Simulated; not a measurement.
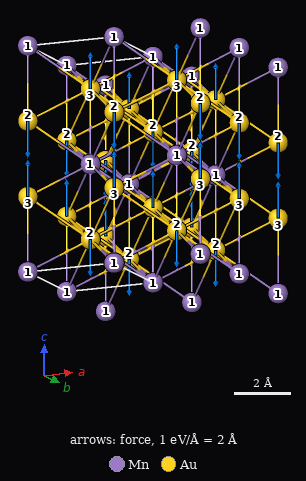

Starting geometry of crystalline MnAu$_{2}$ (a generated structure, set up in I4/mmm) (coarse preliminary run) with the computed forces as blue arrows. The picture is a ball-and-stick view of the conventional cell (2 times the calculation's cell), repeated 2 × 2 × 1 with one cell outlined, seen from a free direction. Lengths and directions refer to the drawn axes.

Case: Hf → Mn on all its sites, cell and atoms relaxed.

Theory: DFT PBE, scalar-relativistic, plane waves, PAW.

The input:
```yaml
crystal:
  lattice:
    - [-1.6902192221, 1.6902192221, 4.1491694481]
    - [1.6902192221, -1.6902192221, 4.1491694481]
    - [1.6902192221, 1.6902192221, -4.1491694481]
  atoms:
    - { symbol: Mn, position: [0.0, 0.0, 0.0], spin: 4.14 }
    - { symbol: Au, position: [0.6672318022, 0.6672318022, 0.0] }
    - { symbol: Au, position: [0.3327681978, 0.3327681978, 0.0] }
basis:
  ecutwfc: 420
kpoints:
  mp_grid: { grid: [8, 8, 8] }
hamiltonian:
  xc: pbe
scf:
  occupations: { method: gaussian, width: 0.1 }
output:
  forces: true
  stress: true
  eigenvalues: true
  populations: true
magnetization:
  spin_polarized: true
relax:
  adjacent_minimum: "off"
  f_tol: 0.05
  max_steps: 60
  cell: { stress_tol: 0.5 }
```

Launched with:
```bash
dft run input.yaml --threads 1 --pin off --max-ram 1331MiB --backend cpu --events-out ev --progress --plain --runs-dir out
```

Is this structure relaxed? If not, where do the atoms go?

Answer. It isn't relaxed: the largest force vector, on Au atoms, is 0.71 eV/Å. The atoms end up moving mostly along the starting forces (cosine between the two patterns 1.00). After 4 accepted moves (5 points after the start) the energy has fallen by 49.3 meV per atom. Largest force component: 0.71 eV/Å at the start, 0.0042 eV/Å at the end. Pressure: 10.91 GPa at the start and 0.12 GPa at the end. The SCF was repeated once at an unchanged geometry on a basis and grid sized afresh for the cell, which shifted the energy by 0.5 meV per atom at most. The largest moves relative to the cell, 0.056 Å, are those of Au2 and Au3. Au2 goes along −c. Mn stays in place. The volume changes by +6.9 %, with a = b 3.380 → 3.408 Å (+0.8 %), c 8.298 → 8.725 Å (+5.1 %). Among the contacts that change: Mn1–Au2 2.761 → 2.960 Å, Au2–Au3 2.757 → 2.869 Å, Au2–Au3 (another image) 2.775 → 2.806 Å, Mn1–Au2 (another image) 2.764 → 2.788 Å. The space group stays I4/mmm (No. 139). The run took of the order of 100 core-seconds on a shared host.
